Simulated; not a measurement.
System: InTe, space group Fm-3m (No. 225).

The given structure:
```xyz
2
Lattice="0.0000 3.1145 3.1145 3.1145 0.0000 3.1145 3.1145 3.1145 0.0000" Properties=species:S:1:pos:R:3 pbc="T T T"
In    0.0000    0.0000    0.0000
Te    3.1145    3.1145    3.1145
```

How it was computed, with an electronic-structure code: volume, enthalpy and cell of a crystal along a series of hydrostatic pressures at zero temperature, keeping its symmetry; changes are against the given cell; the k mesh follows the cell and the gap; plane waves with PAW datasets, Γ-centred k mesh; energies extrapolated to zero smearing. Level: r2SCAN, no spin polarisation.

- wave cutoff: 500 eV
- occupations: Gaussian
- k mesh at zero pressure: 12×12×12
- smearing width at zero pressure: 0.1 eV

The change of b equals the change of a; the change of c equals the change of a.

Describe the result: the volume change, change of a and enthalpy change against applied pressure. The applied pressure takes the values −3, 0, 3, 8, 15, 30, 60 GPa.

The volume change falls from 8.35 % at applied pressure −3 GPa to −35.73 % at 60 GPa. The change of a falls from 2.71 % at applied pressure −3 GPa to −13.70 % at 60 GPa. The enthalpy change rises from −0.59 eV/atom at applied pressure −3 GPa to 8.59 eV/atom at 60 GPa. The solid is metallic at every point.

```
applied pressure (GPa)  volume change (%)  change of a (%)  enthalpy change (eV/atom)
                    -3               8.35             2.71                      -0.59
                     0               0.00             0.00                       0.00
                     3              -5.47            -1.86                       0.55
                     8             -11.97            -4.16                       1.41
                    15             -18.08            -6.43                       2.53
                    30             -26.50            -9.75                       4.71
                    60             -35.73           -13.70                       8.59
```

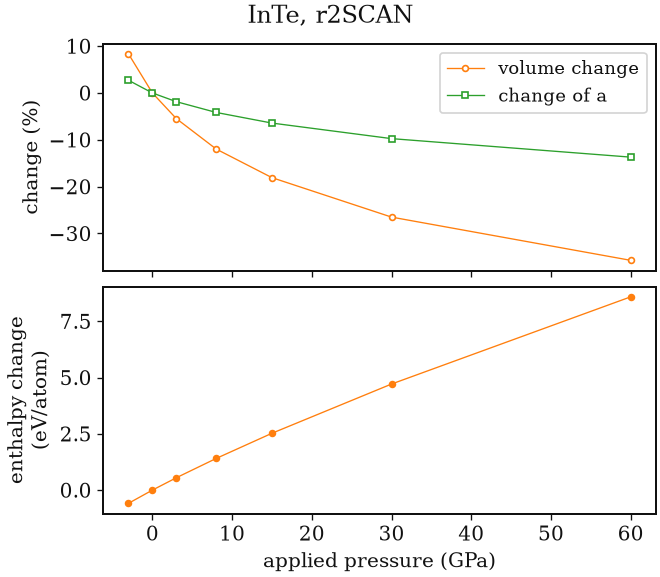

Time and hardware: 7 timed runs behind this (inputs of 2 atoms) needed 44 to 67 s of wall time each (median 48 s), on one thread (processor not recorded). Of these: r2SCAN cell relaxation, 48 s. The program was a development build.
